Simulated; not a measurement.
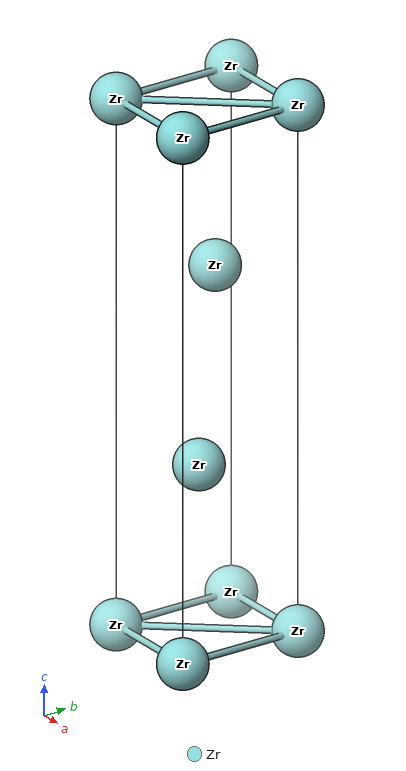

Ball-and-stick representation of a periodic structure, projected slightly off an axis. The frame is the conventional unit cell; atoms at its boundary are shown with their periodic copies.

The box has a = 3.00 Å, b = 3.00 Å, c = 8.82 Å, α = 90.00°, β = 90.00°, γ = 120.00°.

Bond cut-offs: Zr–Zr up to 3.36 Å (cut-off distances).

> Give the number of atoms in the outlined cell.

3 (zirconium), counting shared atoms by their share.

> Which of the Bravais lattices applies?

Rhombohedral (trigonal R) lattice; the crystal system is trigonal.

> Identify the space group.

R-3m (No. 166), with Zr on 3a.

Starting structure: a structure as deposited in the Crystallography Open Database. The cell was then strained or its atoms displaced on purpose. A calculation with the program used it as input.

At this level of theory the cell isn't at rest (stretched, at -6 GPa), so its distances can differ from those at equilibrium, the more so the softer the solid.

Timing: the LDA single point behind this took 11 s on one thread (processor not recorded). Launch command: `dft run input.yaml --threads 1 --pin off --max-ram 1228MiB --backend cpu --events-out ev --progress --plain --runs-dir out`. The program was a development build.
